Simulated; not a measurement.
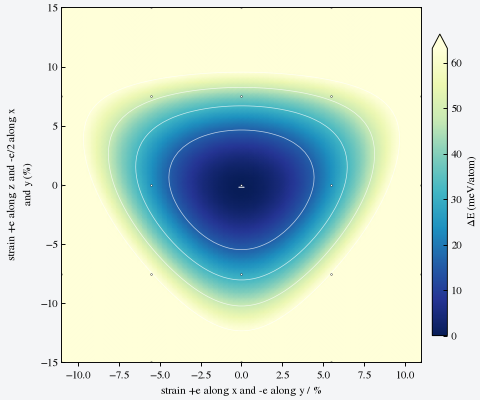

Ni (Fm-3m, No. 225; 1 atom in the cell). The energy is mapped over two homogeneous strains (x, y and z along the cube axes). First axis: strain +e along x and -e along y. Second axis: strain +e along z and -e/2 along x and y. Nothing is relaxed (symmetry fixes all fractional coordinates). The scan uses a 5 × 5 grid; 15 points were computed and 10 follow by symmetry. Points are written as (first, second). Energies: meV/atom, counted from the lowest grid point. The electronic state followed may not be the lowest one. Theory: DFT PBE, scalar-relativistic, plane waves, PAW. Settings: cutoff 520 eV, k-mesh 22×22×22, gaussian smearing 0.15 eV, spin-polarised.

In the figure: a smooth colour map with a few white contour lines, dots at the grid points, one colour for all values above the top of the scale. Between grid points the surface is interpolated.

Where is the minimum, and how stiff is the crystal against these two strains (in GPa)?

The interpolated minimum is at 0.0 % and 0.0 %. Divided by the cell volume of 10.9 Å³, the second derivatives of the energy there are about 250 GPa along the first strain and 186 GPa along the second, with a cross term of about 0 GPa (clamped ions). Round the minimum the two coordinates are nearly uncoupled.

PAW datasets: the set soft_1.

Time and hardware: the run behind this needed 23 min of wall time on one thread of Arm Neoverse N1. The command was `dft run input.yaml --threads 1 --pin off --max-ram 2048MiB --backend cpu --events-out ev --progress --plain --runs-dir out`. The host was shared, and the program was a development build.
